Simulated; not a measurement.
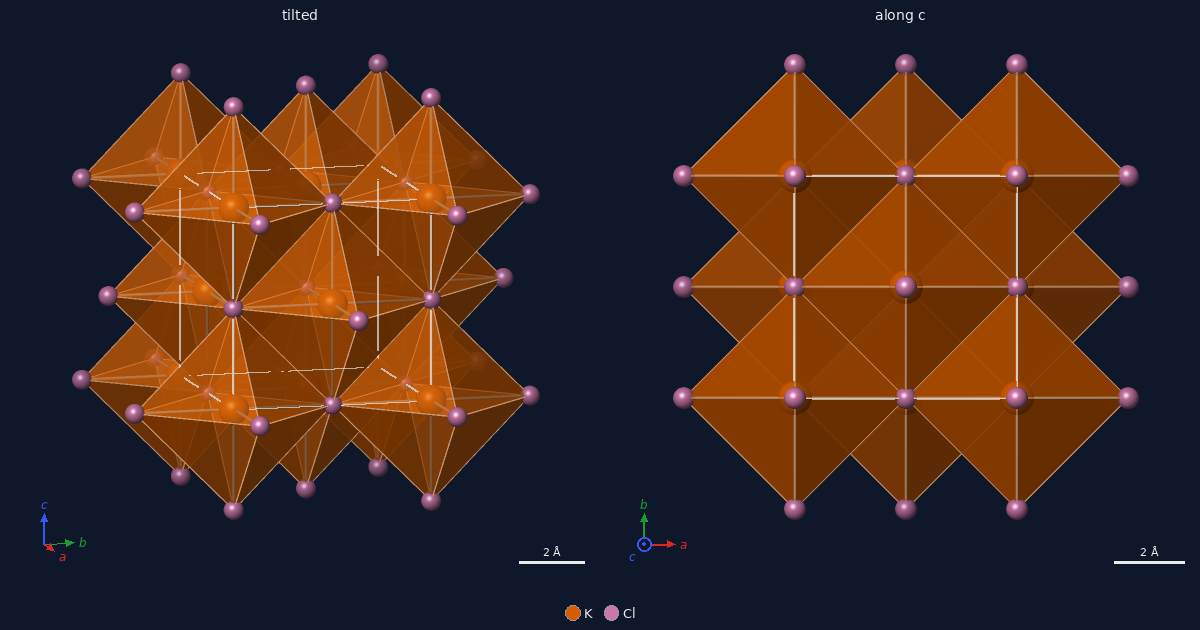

Drawn in the polyhedral manner and seen slightly off an axis and along the c axis. The frame is the conventional unit cell; atoms at its boundary are shown with their periodic copies. A few atoms beyond the faces are included.

KCl, rock salt (NaCl type), space group Fm-3m (No. 225), a = 6.378 Å, b = 6.378 Å, c = 6.378 Å, α = 90.00°, β = 90.00°, γ = 90.00°. Its origin is a structure as deposited in the Crystallography Open Database. Earlier steps of the study may have refined or changed the cell and positions. It was run through an electronic-structure code as a DFT input.

This one geometry was computed with an electronic-structure code (DFT, plane waves, PAW) at three levels of theory: PBE, r2SCAN and LDA.

**Which level gives the highest pressure at this volume, and what does that say about its equilibrium volume?**

Highest: PBE (0.0 GPa), which points to the largest equilibrium volume. Lowest, with the smallest volume: LDA (-2.5 GPa). Levels within 0.5 GPa of each other can't be told apart.

**How does the band gap change with the level of theory?**

LDA: a gap of 4.61 eV, direct; PBE: a gap of 5.05 eV, direct; r2SCAN: a gap of 5.69 eV, direct.

**Collect the results in a table.**

| level | cutoff (eV) | k-mesh of the run's cell | gap (eV) | pressure (GPa) |
| --- | --- | --- | --- | --- |
| PBE | 420 | 6×6×6 | 5.05 | 0.0 |
| r2SCAN | 500 | 6×6×6 | 5.69 | -0.7 |
| LDA | 420 | 6×6×6 | 4.61 | -2.5 |

Gaps are taken on the k-mesh, the band path or extra points of each run.

Wall time of the runs with 2 atoms in the input: LDA single point, 9.5 s; PBE single point, 9.6 s; r2SCAN single point, 16 s. They ran on one thread of Arm Neoverse V1. Launch command: `dft run input.yaml --threads 1 --pin off --max-ram 2560MiB --backend cpu --events-out ev --progress --plain --runs-dir out`. The times give a sense of scale, and aren't a controlled comparison. The hosts were shared with other jobs. The program was a development build.
